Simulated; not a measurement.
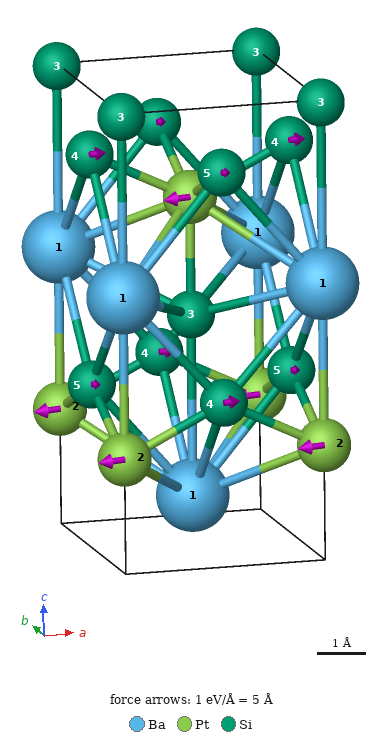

A changed version of a crystal of BaSi₃Pt (built on the BaSi3Pt-type type), with the computed forces as purple arrows. Besides, the cell is strained by +1.0 % along [2 0 −1], −1.0 % along [2 0 1], none along the third axis (volume 0.0 %). A ball-and-stick model of the conventional cell (2 times the calculation's cell), seen slightly off an axis. Lengths and directions refer to the drawn axes.

Theory: DFT PBE, scalar-relativistic, plane waves, PAW. Settings: plane-wave cutoff 420 eV; k-point mesh 10 × 10 × 10; occupations gaussian; smearing width 0.05 eV; no spin polarisation.

Where do the forces point?

The atoms keep their fractional coordinates. No relaxation follows. It costs 1.7 meV per atom. Pressure: 0.0 GPa before, 0.1 GPa after. The principal stresses (compression positive) are 1.4 GPa along [2 0 1], −1.3 GPa along [2 0 −1], none along the third axis. The largest force is 0.12 eV/Å, on Pt2, along −a. Both are metals. Among the bonded contacts that change: Ba–Si 3.318 → 3.282 to 3.348 Å, Ba–Si 3.405 → 3.371 to 3.439 Å, Pt–Si 2.472 → 2.453 to 2.492 Å, Ba–Pt 3.477 → 3.458 to 3.496 Å. The space group (tolerance 0.01 Å) goes from I4mm (No. 107) to Cm (No. 8).

Wall time of the runs with 5 atoms in the input: PBE single point, 22 s; PBE cell relaxation, 41 s. They ran on 4 threads of Arm Neoverse V1. Launch command: `dft run input.yaml --threads 4 --pin off --max-ram 7168MiB --backend cpu --events-out ev --progress --plain --runs-dir out`. Each time covers all that its run computed. The hosts were shared with other jobs. The program was a development build.
